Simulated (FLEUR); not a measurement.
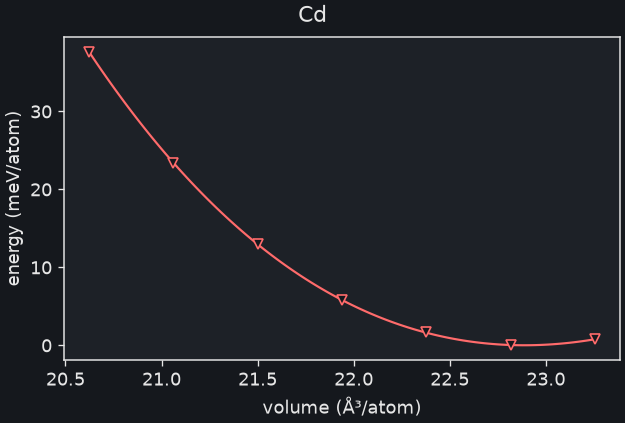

Plotted: energy against volume for Cd, space group R-3m (No. 166).

Cell as given: a = 3.074 Å, b = 3.074 Å, c = 3.074 Å, α = 63.09°, β = 63.09°, γ = 63.09°; 1 atom.

Calculation (FLEUR MaX-R8.1 (later development tree)): all-electron LAPW DFT, no spin polarisation; energies at scaled volumes of the given cell, shape and fractions fixed, counted from the fit's minimum, third-order Birch-Murnaghan fit. Level: PBE.

k mesh 10×10×10; occupations Fermi–Dirac; smearing width 0.05 eV; potentials all electron; program settings basis FLAPW, kmax 3.8 1/bohr.

Tabulate the plotted points.

```
volume (Å³/atom)  energy (meV/atom)
           20.62              37.63
           21.06              23.41
           21.50              12.94
           21.94               5.80
           22.38               1.64
           22.82               0.00
           23.26               0.78
```

Caveats: the atomic fractions, and in a volume scan the shape, are frozen while scaling, which makes layered, chain and framework solids too stiff.
